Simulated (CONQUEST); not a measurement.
# Energy of Re along an even scaling of the cell

System: Re (Fm-3m, 2 atoms in the cell).
Method: Kohn-Sham DFT of a periodic cell, PBE, PseudoDojo NC PBE, no spin polarisation (CONQUEST 1.3).

The 7 runs differ only in the geometry, by an even scaling of the cell at fixed fractional positions. The structure derives from an entry of the Crystallography Open Database.

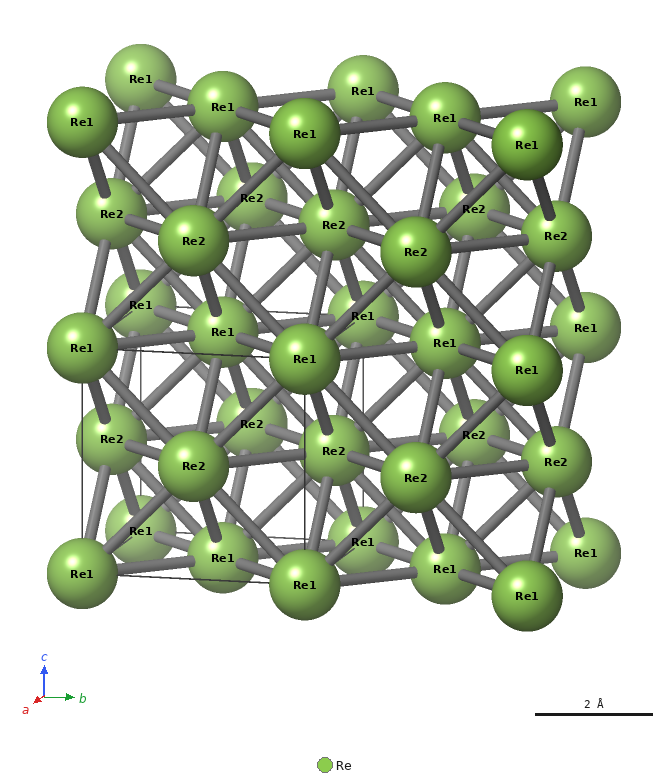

Figure 1. The structure of run 4 (ball-and-stick view of the cell 2 times as large as that of the calculation, set on its symmetry axes, repeated 1 × 2 × 2, seen slightly off an axis; atoms are numbered from 1 in the order of the input).

## Input of run 4
```
IO.Title Re
IO.Coordinates coords.dat
IO.FractionalAtomicCoords T
IO.Iprint 2
IO.Iprint_init 1
General.NumberOfSpecies 1
General.PseudopotentialType hamann
AtomMove.TypeOfRun static
AtomMove.FullStress T
Grid.PointsAlongX 32
Grid.PointsAlongY 32
Grid.PointsAlongZ 40
DM.SolutionMethod diagon
Diag.MPMesh T
Diag.GammaCentred T
Diag.MPMeshX 9
Diag.MPMeshY 9
Diag.MPMeshZ 7
Diag.kT 0.00183747
minE.SCTolerance 1e-6
SC.MaxIters 100
IO.AtomChargeOutput T
%block ChemicalSpeciesLabel
1 186.210 Re
%endblock
```

Command:
```bash
Conquest
```

Lattice vectors (Å) and fractional positions of run 4:
```
   2.793072    0.000000    0.000000
   0.000000    2.793072    0.000000
   0.000000    0.000000    3.950000
Re  0.000000  0.000000  0.000000
Re  0.500000  0.500000  0.500000
```

Run 5 has the same physical settings and fractional positions; its lattice vectors (Å) are:
```
   2.811569    0.000000    0.000000
   0.000000    2.811569    0.000000
   0.000000    0.000000    3.976160
```

## Results, with one run withheld

| run | volume per atom (Å³) | free energy per atom, from the lowest run given (meV) | pressure (GPa) |
| --- | --- | --- | --- |
| 1 | 14.483 | 38.00 | 18.42 |
| 2 | 14.791 | 10.97 | 9.73 |
| 3 | 15.099 | 0.00 | 1.75 |
| 4 | 15.407 | 3.68 | −5.53 |
| 5 | 15.716 | ? | ? |
| 6 | 16.024 | 49.49 | −17.64 |
| 7 | 16.332 | 88.39 | −22.76 |

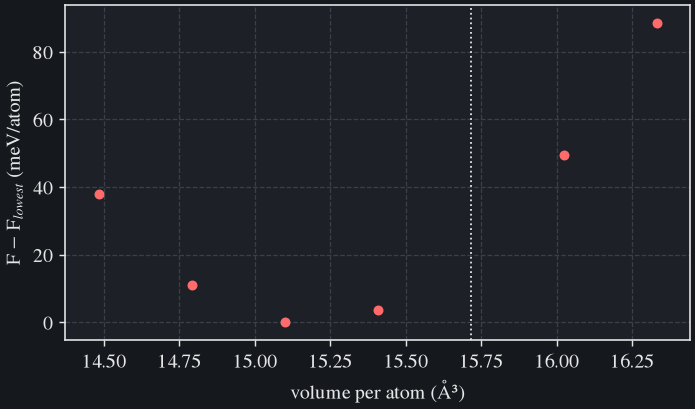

Figure 2. Free energy per atom of the runs given; the dotted line marks run 5.

What should run 5 give?

A cubic polynomial in V^(−2/3) (the Birch–Murnaghan form), fitted to the 6 runs given, misses them by at most 0.13 meV per atom. With x = V^(−2/3) − 0.16202 Å⁻², it reads F = 1.6596 − 3419.7 x + 1.452e+06 x² + 2.1845e+06 x³ (meV per atom). At run 5 it gives 20.75 meV per atom, and the run itself gives 20.77. The slope of the fit gives a pressure −dF/dV of −11.95 GPa there, and the run prints −12.07 GPa. The two needn't agree exactly: the fit is approximate, and the printed stress carries an error of its own. The fit has its minimum at 15.168 Å³ per atom, where V d²F/dV² gives 365 GPa: the bulk modulus at this level, since symmetry fixes the shape and the positions.

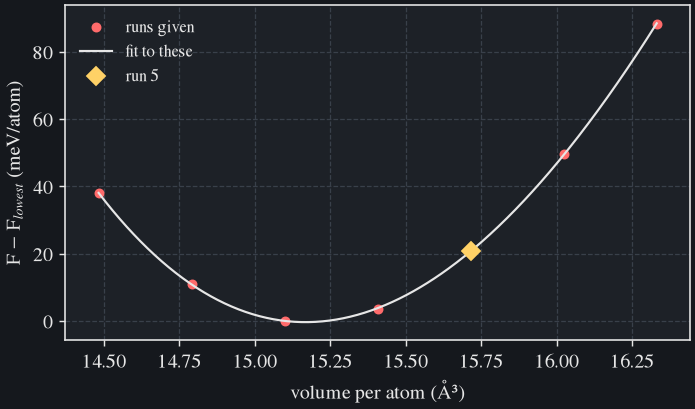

Figure 3. The fit and the withheld run.

## Some lines of the output (run 5)
```
[...]
          DFT Total Energy                 :      -173.546525196028483 Ha
          Free Energy (E-TS)               :      -173.558559517727588 Ha
          DFT Total Energy                 :      -173.557370935667052 Ha
          Free Energy (E-TS)               :      -173.558111792888980 Ha
          DFT Total Energy                 :      -173.557623232479557 Ha
          Free Energy (E-TS)               :      -173.558098726094556 Ha
          DFT Total Energy                 :      -173.557623603514912 Ha
          Free Energy (E-TS)               :      -173.558099048879427 Ha
          DFT Total Energy                 :      -173.557623901550130 Ha
          Free Energy (E-TS)               :      -173.558098563335591 Ha
          DFT Total Energy                 :      -173.557623484047895 Ha
      | Free Energy as E-TS      =      -173.558098563335591 Ha
      |* DFT total energy        =      -173.557623484047895 Ha
    force: Average pressure:    -12.06886597 GPa
```

Notes: Spin–orbit coupling is left out, which matters for Re. With a small basis of atomic orbitals these values can differ much from converged plane-wave results.

Timing: 7 timed runs behind this (PBE equation of state) needed 56 to 69 s of wall time each (median 59 s), on one thread of Intel Xeon Platinum 8488C (Sapphire Rapids). The hosts were shared with other jobs.
